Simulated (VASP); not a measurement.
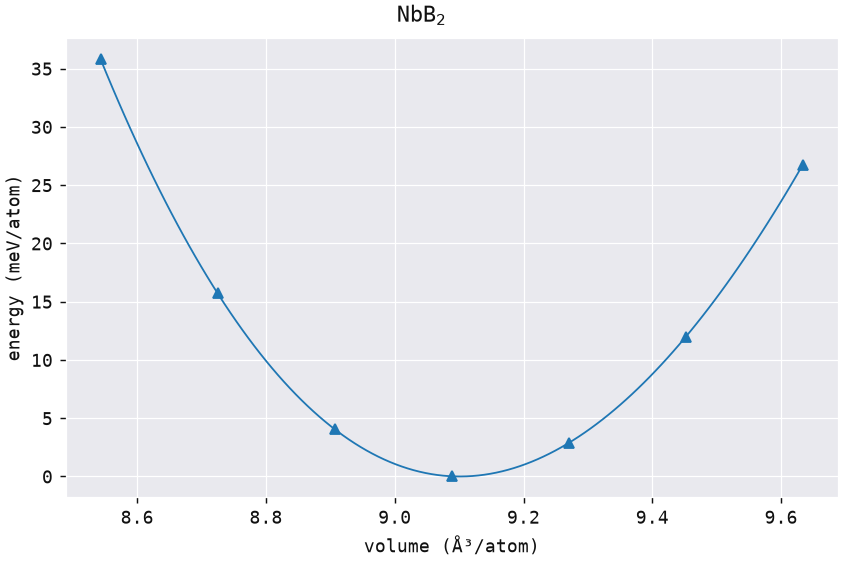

The plot gives the computed energy against volume for NbB₂, space group P6/mmm (No. 191).

Cell as given: a = 3.086 Å, b = 3.086 Å, c = 3.306 Å, α = 90.00°, β = 90.00°, γ = 120.00°; 3 atoms.

Method: plane-wave DFT, no spin polarisation; energies at scaled volumes of the given cell, shape and fractions fixed, counted from the fit's minimum, third-order Birch-Murnaghan fit (VASP 6.6.1). Level: PBEsol.

k mesh 10×10×8; occupations Fermi–Dirac; smearing width 0.05 eV; potentials VASP PAW PBE potentials, recommended; wave cutoff 520 eV.

This calculation gives: equilibrium volume 9.10 Å³/atom and bulk modulus 302 GPa.

Now Nb is replaced by Hf on all its sites, which gives HfB₂ in the same structure. Predict the effect.

The equilibrium volume rises from 9.10 to 9.73 Å³/atom (+6.9 %) and the bulk modulus falls from 302 to 266 GPa (−12 %).

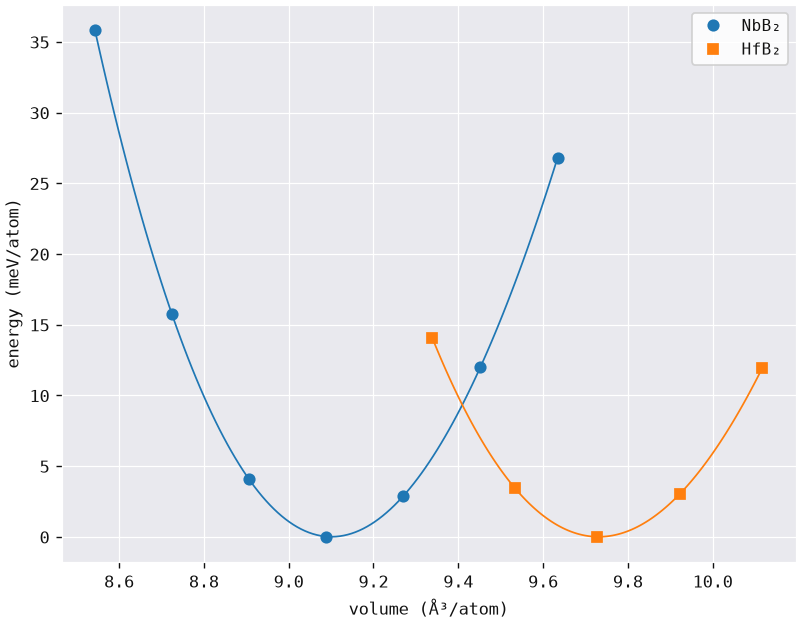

The two results together.

For both, limits of the calculation: the atomic fractions, and in a volume scan the shape, are frozen while scaling, which makes layered, chain and framework solids too stiff.

V0 and the bulk modulus come from third-order Birch–Murnaghan fits.

Wall-clock times with 3 atoms in the input: PBEsol equation of state (13 runs), 12 s to 2.7 min each; PBEsol single point, 23 s. They ran on one MPI rank of AMD EPYC 7R13 (Zen 3) or Intel Xeon Platinum 8488C (Sapphire Rapids). Launch command: `mpirun -np 1 vasp_std > vasp.out`. The times give a sense of scale, and aren't a controlled comparison. The hosts were shared, so the times are rough.
